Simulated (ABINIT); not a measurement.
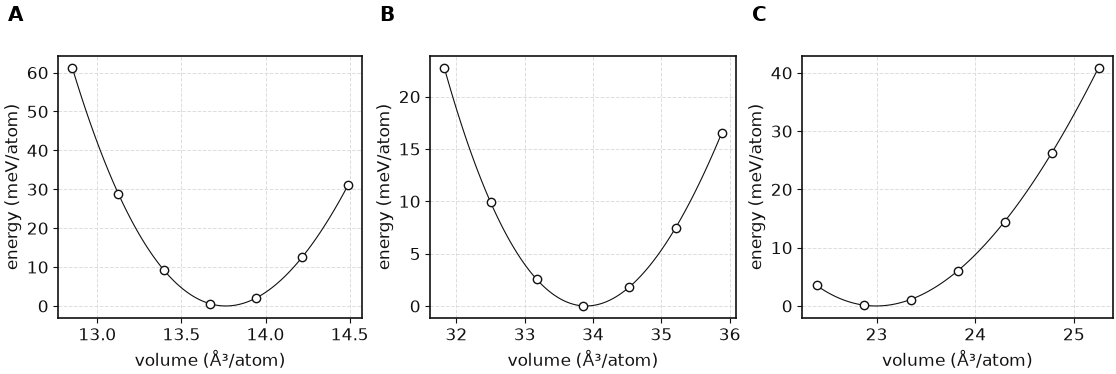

Each panel shows the energy against volume for one of these solids: BiTe, Fm-3m (No. 225); InAs, Fm-3m (No. 225); Rh, Fm-3m (No. 225).

Calculation (ABINIT 10.8.3): plane-wave DFT, no spin polarisation; energies at scaled volumes of the given cell, shape and fractions fixed, counted from the fit's minimum, third-order Birch-Murnaghan fit. Level: r2SCAN.

**Which panel belongs to which solid?**

A is Rh (energy from 0.49 meV/atom to 61.23 meV/atom, V0 13.76 Å³/atom, B0 286 GPa); B is BiTe (energy from 0.01 meV/atom to 22.77 meV/atom, V0 33.9 Å³/atom, B0 50.8 GPa); C is InAs (energy from 0.15 meV/atom to 40.89 meV/atom, V0 23 Å³/atom, B0 68.5 GPa).

For BiTe, limits of the calculation: pressures at fixed basis lie under the slope of the energies; spin-orbit coupling left out, heavy elements.

For InAs, limits of the calculation: pressures at fixed basis lie under the slope of the energies.

For Rh, limits of the calculation: pressures at fixed basis lie under the slope of the energies.

Timing: 3 timed runs behind this (r2SCAN equation of state) took 6.3 to 8.8 min of wall time each, on one thread of Arm Neoverse N1 or Arm Neoverse V2. Launch command: `abinit run.abi > log 2>&1`. The hosts were shared, so the times are rough.
